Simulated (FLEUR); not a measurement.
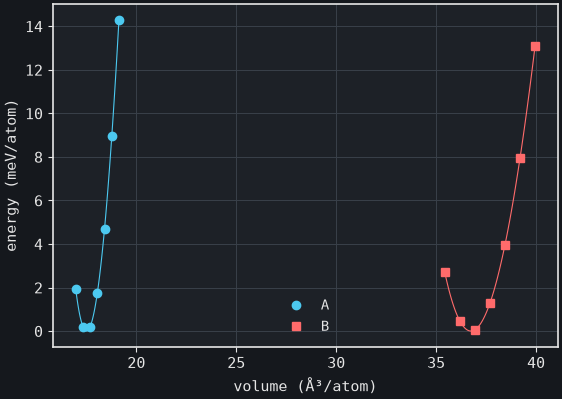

The figure compares two calculations of the energy against volume, each curve from its own zero. The first is for Li₂Se, space group Fm-3m (No. 225).

The cell holds 3 atoms.

Calculation (FLEUR MaX-R8.1 (later development tree)): all-electron LAPW DFT, no spin polarisation; energies at scaled volumes of the given cell, shape and fractions fixed, counted from the fit's minimum, third-order Birch-Murnaghan fit. Level: PBEsol.

| setting | value |
| --- | --- |
| k mesh | 8×8×8 |
| occupations | Fermi–Dirac |
| smearing width | 0.05 eV |
| potentials | all electron |
| program settings | basis FLAPW, kmax 4.1 1/bohr |

In the second, Li is replaced by K on all its sites, which gives K₂Se in the same structure. The second calculation uses k mesh 6×6×6.

Q: Which of A and B is the second calculation, and what did the change do?

A: B. The equilibrium volume rises from 17.50 to 36.74 Å³/atom (+110 %) and the bulk modulus falls from 35.2 to 17.4 GPa (−51 %).

V0 and the bulk modulus come from third-order Birch–Murnaghan fits.
